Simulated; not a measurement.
```
CELL_PARAMETERS angstrom
4.65371 0.00000 0.00000
0.00000 4.65371 0.00000
0.00000 0.00000 4.65371
ATOMIC_POSITIONS crystal
O 0.00000 0.00000 0.00000
O 0.50000 0.50000 0.00000
O 0.50000 0.00000 0.50000
O 0.00000 0.50000 0.50000
Li 0.25000 0.25000 0.25000
Li 0.75000 0.75000 0.25000
Li 0.75000 0.25000 0.75000
Li 0.25000 0.75000 0.75000
Li 0.75000 0.25000 0.25000
Li 0.25000 0.75000 0.25000
Li 0.25000 0.25000 0.75000
Li 0.75000 0.75000 0.75000
```

Space group Fm-3m; a cell that goes back to a database of computed crystals (as listed there, or changed since), not necessarily the ambient phase; computed pressure about −4 GPa in this cell.

The calculation used Kohn-Sham DFT of a periodic cell, HSE06 form with a typed share of exact exchange, built-in PAW.

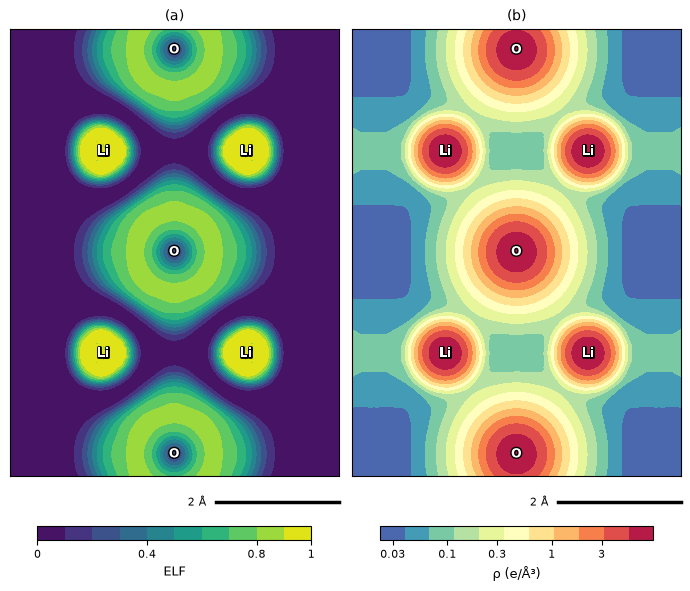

Li$_{2}$O. (a) electron localisation function; (b) valence electron density on the (101) plane of the conventional cell.

**Describe what can be read from this map.**

The section cuts through O and Li sites. Li–O (2.02 Å): ρ at the midpoint is about 0.36 e/Å³; the ELF peaks at about 0.85 in the valence shell of O, 0.6 Å from its nucleus, and falls to about 0 next to Li (an ionic contact with no shared pair). Between the atoms the lowest density in this plane is 0.02 e/Å³. The features right at Li lie inside the PAW spheres, where the map follows smoothed inner orbitals and isn't to be read closely.

The run behind this (3 atoms in its input) needed 3.8 s of wall time on 2 threads of Arm Neoverse V2, with a peak memory of 0.49 GiB. Command: `dft run input.yaml --threads 2 --pin off --max-ram 5632MiB --backend cpu --events-out ev --progress --plain --runs-dir out`. The host was shared, so the time is rough. The program was a development build.
